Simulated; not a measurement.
System: Li₂S, space group Fm-3m (No. 225).

Input of the run:
```
crystal:
  lattice:
    - [0.0, 2.8445, 2.8445]
    - [2.8445, 0.0, 2.8445]
    - [2.8445, 2.8445, 0.0]
  atoms:
    - { symbol: S, position: [0.0, 0.0, 0.0] }
    - { symbol: Li, position: [0.75, 0.75, 0.75] }
    - { symbol: Li, position: [0.25, 0.25, 0.25] }
hamiltonian:
  xc: pbesol
  pseudopotentials: { kind: paw }
kpoints:
  mp_grid: { grid: [8, 8, 8] }
scf:
  occupations: { method: fixed }
output:
  eigenvalues: true
dielectric:
  method: response
```

Command:
```bash
dft run input.yaml --threads 2 --pin off --max-ram 5632MiB --backend cpu --events-out ev --progress --plain --runs-dir out
```

Computed with an electronic-structure code: Born effective charges by linear response at the zone centre, in units of the proton charge, Cartesian axes of the given cell; plane-wave DFT, no spin polarisation. Level: PBEsol.

- k mesh: 8×8×8
- occupations: fixed
- potentials: built-in PAW
- wave cutoff: 420 eV
- density cutoff: 1680 eV
- program settings: xc grid level 2, xc grid task field_response

Describe the result: the mean Born effective charge of each atom. The cases: S; Li 1; Li 2.

The largest in size is that of S, −1.88 e, and the charges add up to 0.00 e. The charges are isotropic.

| atom | mean Born effective charge (e) |
| --- | --- |
| S | −1.881 |
| Li 1 | 0.940 |
| Li 2 | 0.940 |

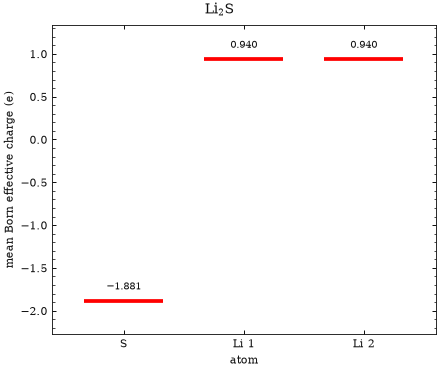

Timing: a run of the calculation behind this (3 atoms in its input) took 8.9 s on 2 threads of Intel Xeon Platinum 8488C (Sapphire Rapids), with a peak memory of 0.46 GiB. The host was shared with other jobs. The program was a development build.
